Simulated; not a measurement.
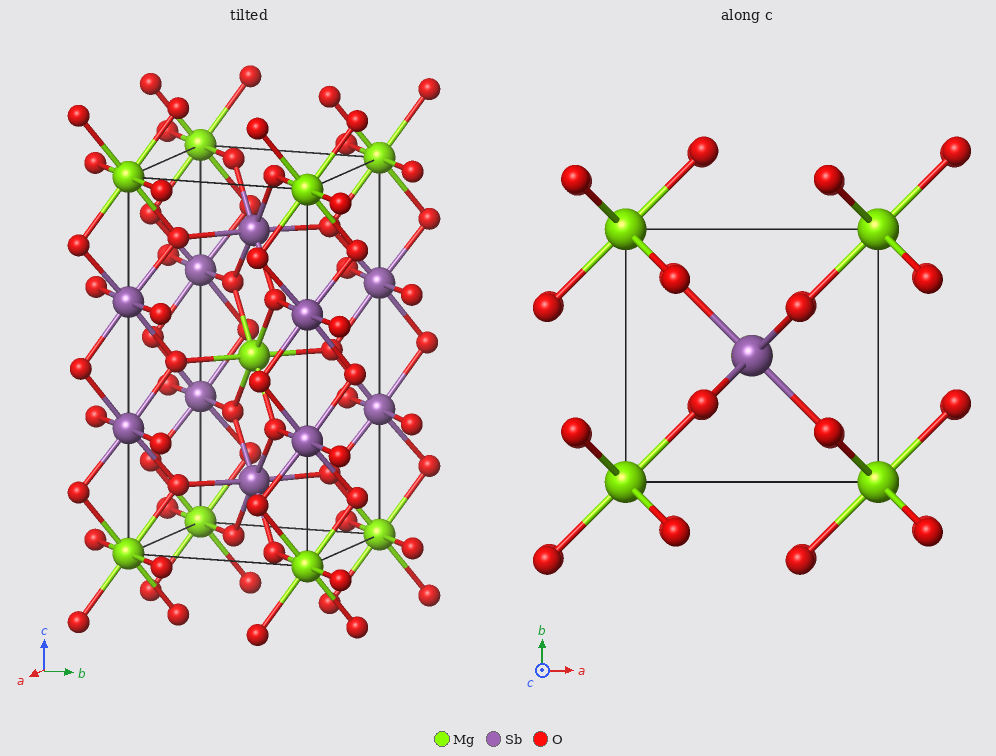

We look at a ball-and-stick model of the crystal slightly off an axis and along the c axis. The parallelepiped is the conventional unit cell. A few atoms beyond the faces are included.

MgSb$_{2}$O$_{6}$, space group P4_2/mnm (No. 136), a = 4.667 Å, b = 4.667 Å, c = 9.263 Å, α = 90.00°, β = 90.00°, γ = 90.00°. Its origin is a structure listed in the Materials Project. Earlier steps of the study may have refined or changed the cell and positions. It was run through an electronic-structure code as a DFT input.

This one geometry was computed with an electronic-structure code (DFT, plane waves, PAW) at five levels of theory: PBE, r2SCAN, PBE0, HSE06 and PBE with spin-orbit coupling. It was relaxed beforehand with r2SCAN.

> Which level gives the highest pressure at this volume, and what does that say about its equilibrium volume?

Highest: PBE (8.2 GPa) and PBE with spin-orbit coupling (8.2 GPa), which points to the largest equilibrium volume. Lowest, with the smallest volume: PBE0 (-1.7 GPa) and HSE06 (-1.6 GPa). Levels within 0.5 GPa of each other can't be told apart.

> How does the band gap change with the level of theory?

PBE: a gap of 1.49 eV, direct; PBE with spin-orbit coupling: a gap of 1.49 eV, direct; r2SCAN: a gap of 2.12 eV, direct; HSE06: a gap of 3.20 eV, direct; PBE0: a gap of 3.94 eV, direct.

> Collect the results in a table.

| level | cutoff (eV) | k-mesh of the run's cell | gap (eV) | pressure (GPa) |
| --- | --- | --- | --- | --- |
| PBE | 420 | 6×6×4 | 1.49 | 8.2 |
| r2SCAN | 500 | 6×6×4 | 2.12 | 0.0 |
| PBE0 | 420 | 4×4×2 | 3.94 | -1.7 |
| HSE06 | 420 | 4×4×2 | 3.20 | -1.6 |
| PBE with spin-orbit coupling | 420 | 6×6×4 | 1.49 | 8.2 |

Gaps are taken on the k-mesh, the band path or extra points of each run.

Run times: 5 timed runs behind this (inputs of 18 atoms) took 24 s to 1.9 min of wall time each (median 34 s), on one NVIDIA H100 GPU, with 4 threads of AMD EPYC 7R13 (Zen 3). Of these: PBE band structure, 27 s; r2SCAN single point, 34 s; PBE0 single point, 1.8 min; HSE06 single point, 1.9 min. Each time covers all that its run computed. The hosts were shared, so the times are rough. The program was a development build.
